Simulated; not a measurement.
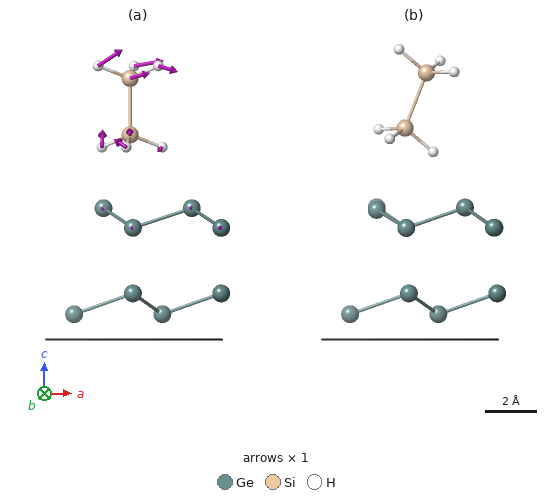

The structure of a slab of composition SiGe8H3 (cut from the Fd-3m phase) before (left) and after (right) a constrained relaxation, at one scale. The purple arrows give the displacements, at their true length.

The picture is a ball-and-stick view of the cell of the calculation, outlined in the plane, without the vacuum (origin shifted), seen along the b axis.

Case: 1 Si2H6 a cell, upright, over a hollow Ge-Ge site. The slab is the (1 1 1) face of Ge with Si2H6 on it. 8 atoms are held fixed.

Level of theory: DFT PBE+D3(BJ), scalar-relativistic, plane waves, PAW. Set-up: plane-wave cutoff 420 eV; k-point mesh 3 × 3 × 1; occupations gaussian; smearing width 0.1 eV; no spin polarisation; dipole correction; atoms relaxed in a fixed cell; force threshold 0.04 eV/Å; at most 100 steps.

### Summarise the run.

After 16 accepted moves (19 points after the start) the energy has fallen by 0.261 eV per cell of the calculation. The largest force component left free by the constraints goes from 0.83 to 0.012 eV/Å. The line search rejected the trial steps at points 10, 15, 17 of the run, counted from 0. The forces were under the threshold at step 4 (counted from 0), but the run went on from there. The largest moves, 1.21 Å, are those of H atoms. By element the largest moves are H 1.21 Å, Si 0.83 Å, Ge 0.13 Å. The cell stays as it was. Near-neighbour distances that change, for instance: Si–Si 2.233 → 2.350 Å, H–Si 1.470 → 1.495 Å, Ge–Ge 2.454 → 2.460 Å. Cost: 13 min on 4 threads of Arm Neoverse V2 (shared host), peak memory 4 GiB.

Limits of the set-up: the periodic images lie only 8.1 Å apart, so the values are limited by the cell's size.
